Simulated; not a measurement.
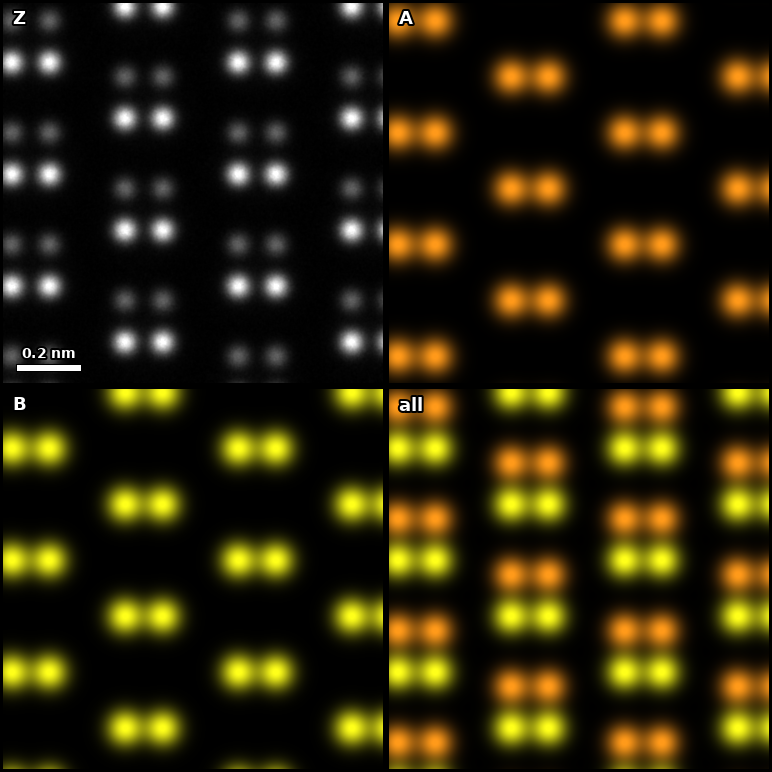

CuI (P6_3mc, No. 186) along [101]. Panel Z: The image is simulated as a sum over atoms of Z^1.7, blurred by a 0.57 Å probe (no channelling). The probe carries 15 % of its weight in a tail 2.5 times as wide. Shot noise was added. The other panels are simulated element maps (the number of atoms of one element along the beam, blurred by 0.9 Å; each on its own scale, no channelling); the last overlays them. Atomic positions: coordinates from a relaxation with DFT, LDA, plane waves, PAW.

```xyz
4
Lattice="4.1316 0.0000 0.0000 -2.0658 3.5780 0.0000 0.0000 0.0000 6.8120" Properties=species:S:1:pos:R:3 pbc="T T T"
Cu    0.0000    2.3854    0.0438
Cu    2.0658    1.1927    3.4499
I     0.0000    2.3854    2.5788
I     2.0658    1.1927    5.9848
```

Which element does each lettered map show?

A: Cu, B: I. The projected cell (3.53 × 3.99 Å, 116°) holds 4 columns: 2 of Cu and 2 of I. No column is shared by two of the mapped elements.

The LDA relaxation behind this (4 atoms in its input) took 37 s (wall time) on 2 threads (processor not recorded). The command was `dft run input.yaml --threads 2 --pin off --max-ram 2211MiB --backend cpu --events-out ev --progress --plain --runs-dir out`. The program was a development build.
